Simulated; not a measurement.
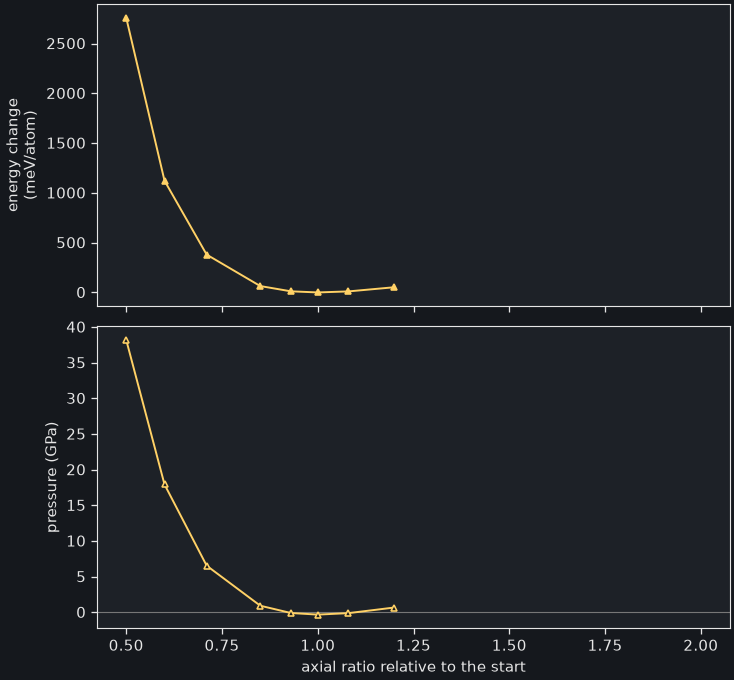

The plot gives the computed energy change and pressure against relative axial ratio for Na₂S, space group Fm-3m (No. 225).

Starting cell:
```
CELL_PARAMETERS angstrom
0.00000 3.26300 3.26300
3.26300 0.00000 3.26300
3.26300 3.26300 0.00000
ATOMIC_POSITIONS crystal
Na 0.25000 0.25000 0.25000
Na 0.75000 0.75000 0.75000
S 0.00000 0.00000 0.00000
```

Method: deformation of a crystal at fixed volume, lengths along the axis scaled against those across it, fractional coordinates fixed, by plane-wave density functional theory with PAW datasets, free energies less that of the undisturbed cell, pressure positive in compression; scalar-relativistic. Level: PBEsol, no spin polarisation.

wave cutoff 420 eV; k mesh 8×8×8; occupations Gaussian; smearing width 0.05 eV; k shift (0, 0, 0) (mesh steps); start as given; path trigonal; axis direction (0.5774, 0.5774, 0.5774) (Cartesian unit vector).

The points at relative axial ratio 1.41, 1.70 and 2.00 are left out of the plot. What values does the calculation give there?

| axial ratio relative to the start | energy change (meV/atom) | pressure (GPa) |
| --- | --- | --- |
| 1.41 | 164 | 2.5 |
| 1.70 | 355 | 4.7 |
| 2.00 | 538 | 5.8 |

Note: gap closes along the scan on a mesh chosen for the insulator; reference crystal is not relaxed.

Timing: 11 of the runs behind this (PBEsol single point; inputs of 3 atoms) took 2.1 to 3.6 s of wall time each (median 3.1 s), on one thread of Arm Neoverse V2. Launch command: `dft run input.yaml --threads 1 --pin off --max-ram 2560MiB --backend cpu --events-out ev --progress --plain --runs-dir out`. The hosts were shared, and the program was a development build.
